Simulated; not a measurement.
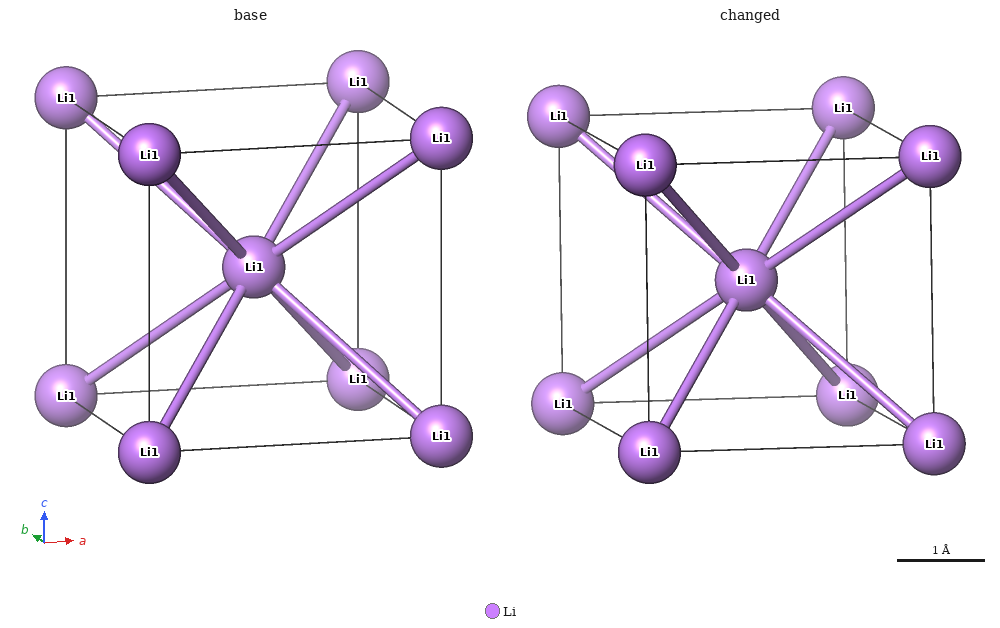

Left: a symmetric starting cell of Li. Right: the same structure after one change, at the same scale. The picture is a ball-and-stick view of the conventional cell (2 times the calculation's cell), seen slightly off an axis. Lengths and directions refer to the drawn axes.

Computed with DFT PBE, scalar-relativistic, plane waves, PAW. Settings: plane-wave cutoff 420 eV; k-point mesh 15 × 15 × 15; occupations gaussian; smearing width 0.1 eV; no spin polarisation.

Q: What distinguishes the right structure from the left one?

A: The cell is strained by −7.1 % along [1 1 1] and −1.1 % across it (volume −9.0 %), the atoms keeping their fractional coordinates. No relaxation follows. The starting cell wasn't computed here and needn't be at equilibrium, so the pressure needn't be due to the change alone.

Q: What does the change do?

A: The pressure is 0.6 GPa (not all of it need come from the change, since the unchanged cell can be under pressure at this level too). The principal stresses (compression positive) are 1.7 GPa along [1 1 1] and none across it. All forces vanish by symmetry. Near-neighbour distances before and after: Li–Li 3.031 → 2.817 to 2.979 Å. The space group (tolerance 0.01 Å) goes from Im-3m (No. 229) to R-3m (No. 166).

Run time: the PBE single point behind this took 5.1 s on one thread (processor not recorded). The command was `dft run input.yaml --threads 1 --pin off --max-ram 1331MiB --backend cpu --events-out ev --progress --plain --runs-dir out`. The program was a development build.
